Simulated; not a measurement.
Run report: ZnSe, geometry relaxation (part 2 of 2)

ZnSe (F-43m, 2 atoms in the cell); DFT PBE, scalar-relativistic, plane waves, PAW, no spin polarisation; cutoff 420 eV, 8×8×8 k-mesh, Gaussian smearing of 0.02 eV. The structure derives from a Materials Project entry.

Geometry of the input (Å; fractional positions):
```
0.0000  2.8324  2.8324
2.8324  0.0000  2.8324
2.8324  2.8324  0.0000
Zn 0.0000  0.0000  0.0000
Se 0.7500  0.7500  0.7500
```

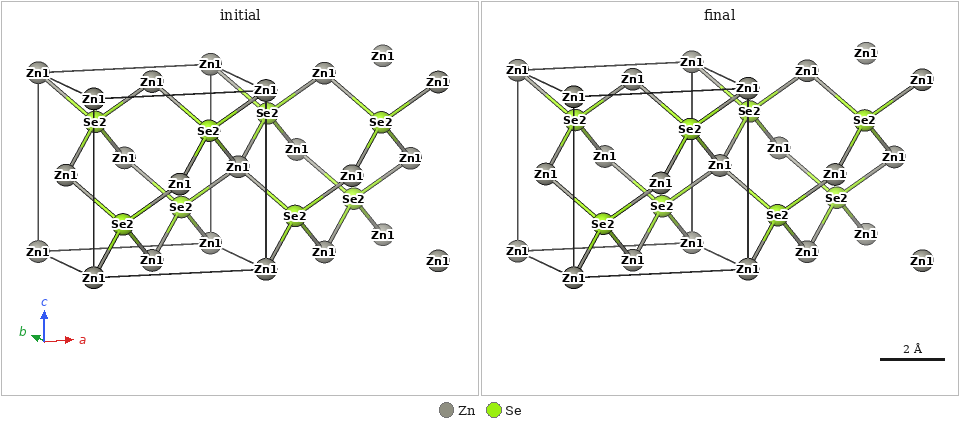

Fig. 1: Before (left) and after (right) the relaxation, at one scale (ball-and-stick view of the cell 4 times as large as that of the calculation, set on its symmetry axes, repeated 2 × 1 × 1, seen slightly off an axis). No atom moves by more than 0.005 Å relative to the cell. The drawn cell changes as follows: a = b = c 5.665 → 5.732 Å (+1.2 %); the volume changes by +3.6 %. Among the contacts that change: Zn1–Se2 2.453 → 2.482 Å. The space group stays F-43m (No. 216). After 2 geometry steps the energy has fallen by 5.2 meV per atom. All forces vanish by symmetry, so only the cell relaxes. Pressure: 2.20 GPa at the start and 0.03 GPa at the end. A last SCF at the same geometry on a re-selected plane-wave basis shifts the energy by −0.3 meV per atom. (Atoms are counted from 1 in the order of the input.)

```
basis re-selected at this cell: Δ(F+E_penalty+E_count) = -5.303e-4 eV, ΔP = -0.001 GPa vs the last step (what re-selecting the basis moved, of the pressure what is left beyond the Pulay correction that the steps carried, after the strain that the cell walked since its last selection, with what the two solves' SCF thresholds leave and, on support functions, any second-order correction that the steps lacked; it is no measure of the basis error at this ecutwfc). The dense FFT grid was sized anew with the basis: this SCF ran on 30×30×30 points, the steps before it on 27×27×27, so part of this shift can come from that change (see relax.cell in the input reference). This SCF's stress stands 3.23e-2 GPa from its target on what of the cell is left free (relax.cell.stress_tol is 5.00e-2 GPa) and its largest allowed force component is 3.64e-17 eV/Å (relax.f_tol is 5.00e-3 eV/Å): within both
SCF converged after 8 iterations
Free energy (F): -8789.536360 eV
Harris-Foulkes:  -8789.536360 eV  (|F-HF|=1.09e-11)
Internal energy: -8789.536360 eV  (E = F + TS)
E sigma→0 (E₀):  -8789.536360 eV
Fermi energy:    6.901388 eV
--- Per-component energies (eV) ---
  E_band       = -391.591470
  E_kinetic    = 249.347898
  E_local      = -4441.493326  (includes V_loc(G=0)·N_el)
  E_nonlocal   = 18.688271
  E_hartree    = 2055.207313
  E_xc         = -241.035452
  E_vxc        = -149.663509  (∫ρ·V_xc dr)
  E_paw        = -3739.765444  (= ΣΔE_a)
  E_vpaw       = -178.884663  (= ΣTr[D̂ρ^β])
  E_aug_tail   = -0.000935  (compensation charges beyond the density's cutoff)
  E_ewald      = -2690.484687
  E_smearing   = -0.000000  (= −TS)
  E_closure    = 0.000000  (closes the sum)
  Σ components = -8789.536360   (vs F -8789.536360, Δ=0.00e0)
--- Forces (eV/Å), atoms counted from 1 ---
  atom   1  Zn    -0.00000000    -0.00000000     0.00000000
  atom   2  Se     0.00000000    -0.00000000     0.00000000
  max |Σ_I F_I| component: 8.44e-17 eV/Å
--- Stress (GPa, compression-positive) ---
        0.032324      -0.000000      -0.000000
       -0.000000       0.032324       0.000000
       -0.000000       0.000000       0.032324
  P = ⅓ Tr σ = 0.0323 GPa (0.323 kbar)
--- Band table (eV; the first three rows and the last of 29) ---
  k-point 0: bands = ["-40.4589", "-40.4589", "-40.4589", "-40.4550", "-40.4550", "-6.7271", "-0.0995", "-0.0995", "-0.0995", "0.2415", "0.2415", "6.3239", "6.3239", "6.3239", "7.4785", "12.1430", "12.1430", "12.1430"]
  k-point 1: bands = ["-40.4589", "-40.4588", "-40.4588", "-40.4550", "-40.4550", "-6.6329", "-0.0907", "-0.0848", "-0.0848", "0.2403", "0.2403", "5.0283", "6.1814", "6.1814", "8.4732", "12.0592", "12.3854", "12.3854"]
  k-point 2: bands = ["-40.4588", "-40.4588", "-40.4588", "-40.4550", "-40.4550", "-6.3893", "-0.0526", "-0.0526", "-0.0324", "0.2417", "0.2417", "3.3646", "5.8752", "5.8752", "8.9829", "12.7531", "12.7531", "12.7942"]
  k-point 28: bands = ["-40.4588", "-40.4588", "-40.4586", "-40.4550", "-40.4549", "-5.7421", "0.0155", "0.0905", "0.2138", "0.2155", "0.5153", "1.8032", "3.6996", "3.8172", "11.7196", "11.8073", "13.2178", "14.0402"]
--- Relaxed structure (3 steps of the walk, 3 accepted, 1 SCFs on fresh bases) ---
  F+E_penalty+E_count = -8789.53636023 eV   max|allowed force component| = 3.643e-17 eV/Å   (the final SCF, on the basis selected at the relaxed cell)
  cell:  # Å, volume = 47.0765 Å³
    - [-4.585834829606031e-33, 2.865880587766667, 2.865880587766667]
    - [2.865880587766667, 3.1591306603952654e-33, 2.865880587766667]
    - [2.865880587766667, 2.865880587766667, 6.012538998816796e-33]
  atoms:
    - { symbol: Zn, position: [3.4847629998330874e-34, -3.144786121800591e-34, -4.391368007919745e-34] }
    - { symbol: Se, position: [0.75, 0.75, 0.75] }
```

**Trajectory as extended XYZ (Å, eV, eV/Å), 4 frames, from step=1 to step=4**
```
2
Lattice="0.0000 2.8324 2.8324 2.8324 0.0000 2.8324 2.8324 2.8324 0.0000" Properties=species:S:1:pos:R:3:forces:R:3 step=1 energy=-8789.52537 pressure_GPa=2.20
Zn    0.0000    0.0000    0.0000    0.0000   0.0000   0.0000
Se    4.2487    4.2487    4.2487    0.0000   0.0000   0.0000
2
Lattice="0.0000 2.8573 2.8573 2.8573 0.0000 2.8573 2.8573 2.8573 0.0000" Properties=species:S:1:pos:R:3:forces:R:3 step=2 energy=-8789.53520 pressure_GPa=0.56
Zn    0.0000    0.0000    0.0000    0.0000   0.0000   0.0000
Se    4.2859    4.2859    4.2859    0.0000   0.0000   0.0000
2
Lattice="0.0000 2.8659 2.8659 2.8659 0.0000 2.8659 2.8659 2.8659 0.0000" Properties=species:S:1:pos:R:3:forces:R:3 step=3 energy=-8789.53583 pressure_GPa=0.03
Zn    0.0000    0.0000    0.0000    0.0000   0.0000   0.0000
Se    4.2988    4.2988    4.2988    0.0000   0.0000   0.0000
2
Lattice="0.0000 2.8659 2.8659 2.8659 0.0000 2.8659 2.8659 2.8659 0.0000" Properties=species:S:1:pos:R:3:forces:R:3 step=4 energy=-8789.53636 pressure_GPa=0.03
Zn    0.0000    0.0000    0.0000    0.0000   0.0000   0.0000
Se    4.2988    4.2988    4.2988    0.0000   0.0000   0.0000
```

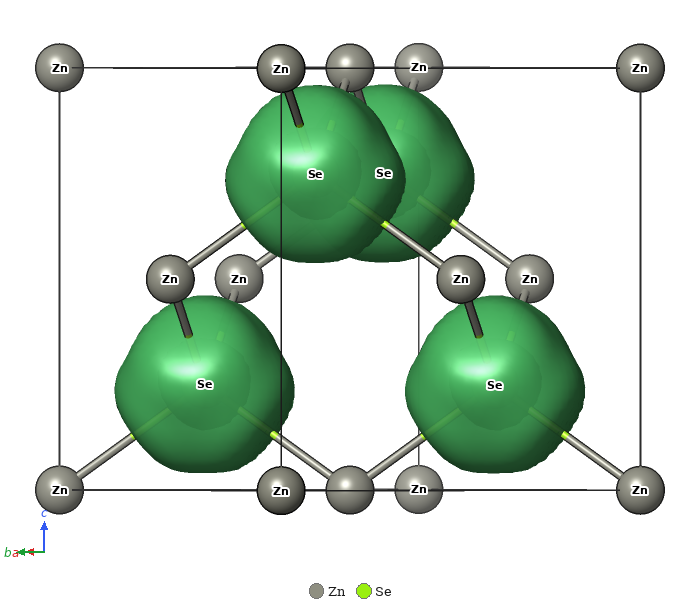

Fig. 2: Isosurface of the electron localisation function at 0.7 (green), seen at an oblique angle. Only the valence region is drawn (cores and ρ < 0.01 e/Å³ removed). Sticks mark near contacts. The outline is the cell set on symmetry axes. Along the contacts the grid gives the following. Zn–Se (2.48 Å): the ELF is about 0.60 at the midpoint. The plotted fields are those of the smooth pseudo-waves, so they aren't physical inside the PAW spheres.

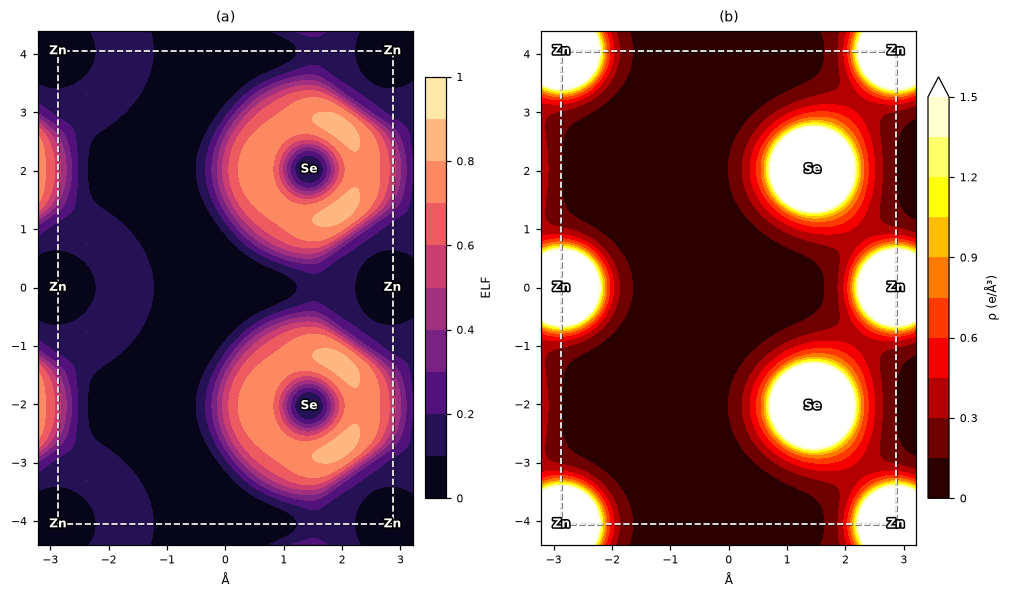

Fig. 3: (a) ELF; (b) valence pseudo-density on the (101) plane of the conventional cell. The section cuts through Zn and Se sites. Zn–Se (2.48 Å): the density is about 0.44 e/Å³ at the midpoint; the ELF is about 0.60 at the midpoint. Away from the nuclei the density in this plane falls to 0.01 e/Å³ at its lowest.

**Results in brief**

- outcome: converged
- space group (tolerance 0.01 Å): F-43m (216)
- electrons treated: 28
- free energy: −8789.5364 eV
- Fermi energy: 6.901 eV
- gap on the k-point mesh: 1.15 eV
- pressure: 0.03 GPa
- final volume: 47.08 Å³
- largest force (length of the vector) at the end: under 0.001 eV/Å
- final cell: a = 4.053 Å, b = 4.053 Å, c = 4.053 Å, α = 60.00°, β = 60.00°, γ = 60.00°
- wall time: 2.2 s (CPU time 14 s)
- peak memory: 0.42 GiB

Hardware: 8 threads of Arm Neoverse V1. The host was shared with other jobs. The program was a development build.
